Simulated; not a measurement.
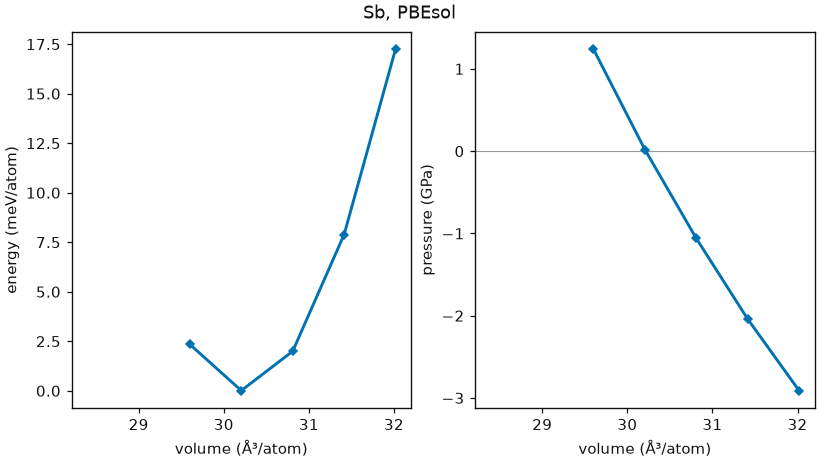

The picture above shows the energy and pressure against volume for Sb, space group R-3m (No. 166).

Cell as given: a = 4.507 Å, b = 4.507 Å, c = 4.507 Å, α = 57.11°, β = 57.11°, γ = 57.11°; 2 atoms.

Calculation: all-electron LAPW DFT, no spin polarisation; energies at scaled volumes of the given cell, shape and fractions fixed, counted from the fit's minimum, third-order Birch-Murnaghan fit. Level: PBEsol.

- k mesh: 8×8×8
- occupations: Fermi–Dirac
- smearing width: 0.05 eV
- potentials: all electron LAPW, scalar relativistic
- program settings: basis error eV/atom 0.0005

The points at volume 28.39 Å³/atom and 29.00 Å³/atom are left out of the plot. What values does the calculation give there?

| volume (Å³/atom) | energy (meV/atom) | pressure (GPa) |
| --- | --- | --- |
| 28.39 | 22.16 | 4.13 |
| 29.00 | 9.53 | 2.60 |

Keep in mind: the atomic fractions, and in a volume scan the shape, are frozen while scaling, which makes layered, chain and framework solids too stiff.

Time and hardware: a run of the PBEsol equation of state behind this (2 atoms in its input) took 2.3 min on one thread of Arm Neoverse V2. The host was shared, so the time is rough. The program was a development build.
